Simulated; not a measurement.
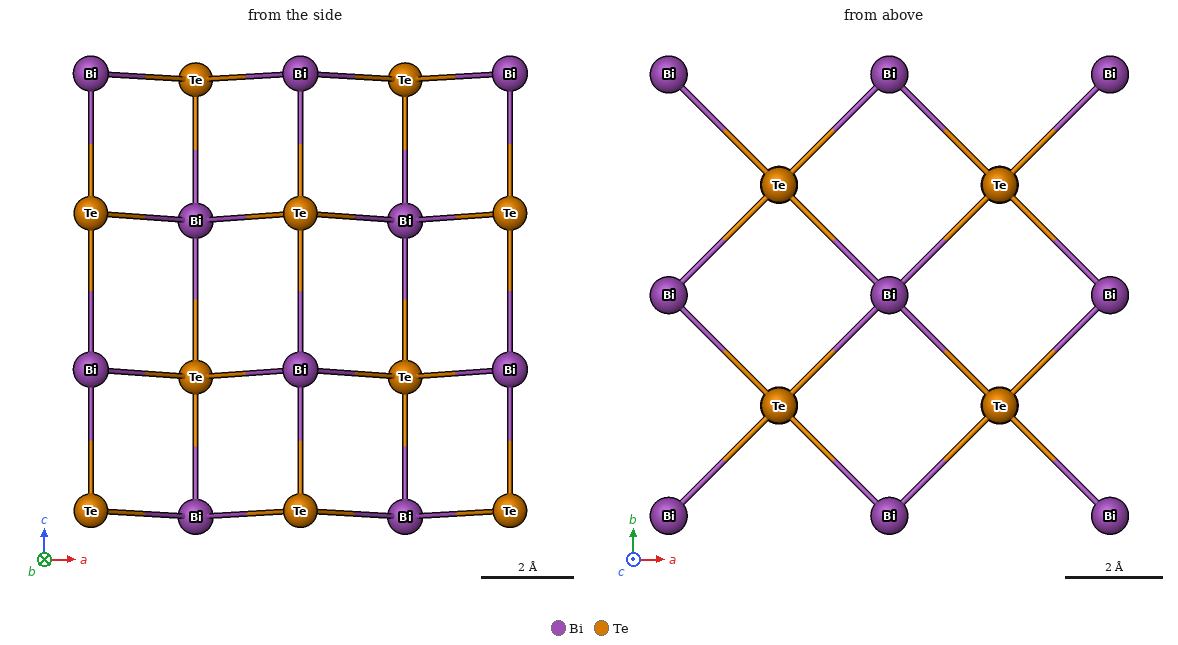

A ball-and-stick picture of a periodic slab, seen from the side and from above. The surface normal points up in side views; the vacuum is left out. 2×2 cells are drawn in the plane, with atoms at the edges repeated.

The cell holds 4 Bi, 4 Te. The slab was cut from bulk BiTe (Fm-3m).

Which atoms form the outer planes?

The top face ends in Bi and Te, the bottom face in Bi and Te. The two faces are alike.

How thick is the slab?

About 10 Å from the lowest to the highest atom.

Count the planes and say what each contains, starting at the top.

Four planes: BiTe / BiTe / BiTe / BiTe.

Name the surface by its Miller indices.

(1 0 0).

Setup: DFT r2SCAN, scalar-relativistic, plane waves, PAW; a kinetic-energy cutoff of 500 eV, an 8×8×1 k-point grid, Gaussian smearing of 0.1 eV, no spin polarisation.

Work functions?

3.99 eV on both faces.

It derives from a structure based on an entry of the Crystallography Open Database, from which, or from its relaxed cell, a slab was cut. The atoms were relaxed in a fixed cell with DFT r2SCAN, scalar-relativistic, plane waves, PAW.

The r2SCAN relaxation behind this (8 atoms in its input) took 2.3 min (wall time) on 2 threads of Intel Xeon 6975P-C (Granite Rapids), with a peak memory of 2.1 GiB. The command was `dft run input.yaml --threads 2 --pin off --max-ram 5120MiB --backend cpu --events-out ev --progress --plain --runs-dir out`. The host was shared, so the time is rough. The program was a development build.
